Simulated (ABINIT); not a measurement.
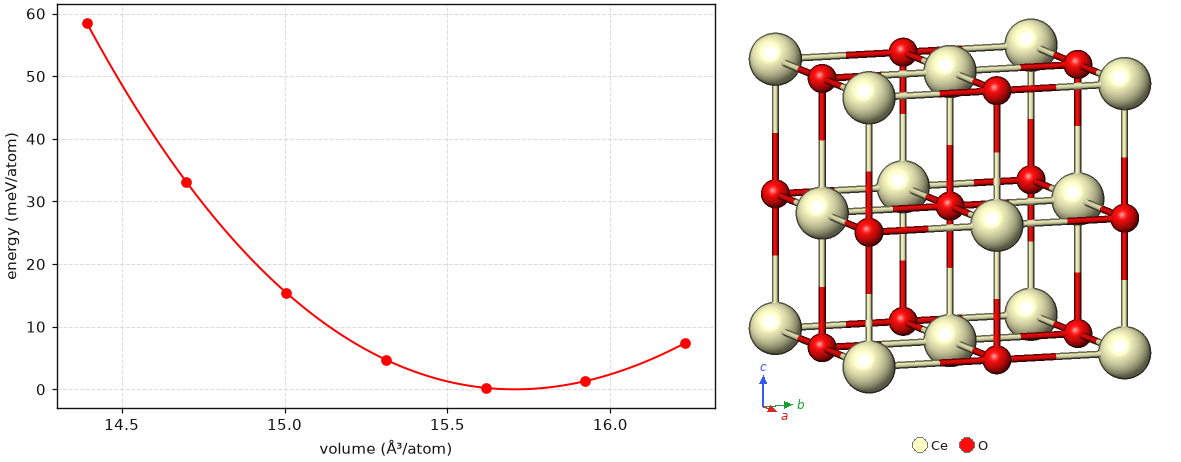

The picture above shows the energy against volume for CeO, space group Fm-3m (No. 225). The conventional cell is drawn beside the plot.

Starting cell:
```xyz
2
Lattice="0.0000 2.4831 2.4831 2.4831 0.0000 2.4831 2.4831 2.4831 0.0000" Properties=species:S:1:pos:R:3 pbc="T T T"
Ce    0.0000    0.0000    0.0000
O     2.4831    2.4831    2.4831
```

How it was computed, with ABINIT 10.8.3: plane-wave DFT, collinear spins; energies at scaled volumes of the given cell, shape and fractions fixed, counted from the fit's minimum, third-order Birch-Murnaghan fit. Level: PBE, collinear spin.

```csv
setting,value
k mesh,9×9×9
occupations,Fermi–Dirac
smearing width,0.05 eV
potentials,JTH PAW PBE v2.0
wave cutoff,625.9 eV
program settings,ecut fine grid 1224.51 eV
```

This calculation gives: equilibrium volume 15.71 Å³/atom and bulk modulus 145 GPa.

Now O is replaced by Te on all its sites, which gives CeTe in the same structure. The second calculation uses wave cutoff 544.2277 eV and k mesh 7×7×7. Predict the effect.

The equilibrium volume rises from 15.71 to 32.45 Å³/atom (+107 %) and the bulk modulus falls from 145 to 49 GPa (−66 %).

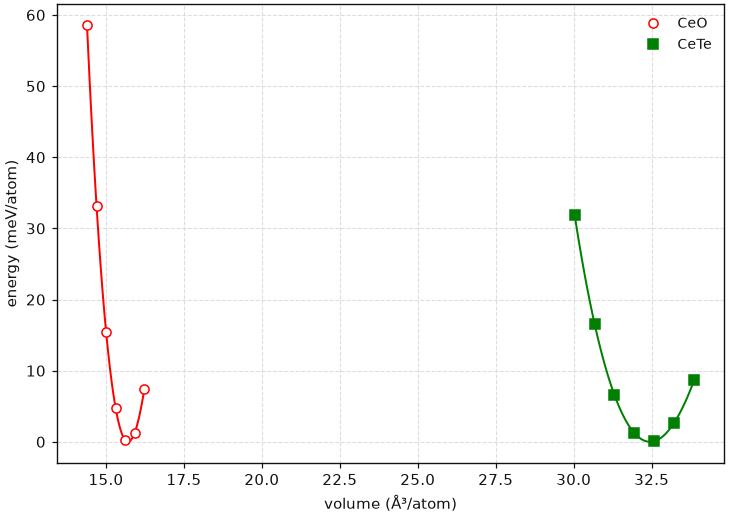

The two results together.

For both, limits of the calculation: may lie on a higher state; pressures at fixed basis lie under the slope of the energies.

V0 and the bulk modulus come from third-order Birch–Murnaghan fits.

Run times: of two timed runs behind this (PBE equation of state; inputs of 2 atoms), the shorter needed 9.6 min of wall time and the longer 11 min, on one thread of Arm Neoverse V1 or Arm Neoverse V2. Launch command: `abinit run.abi > log 2>&1`. The hosts were shared with other jobs.
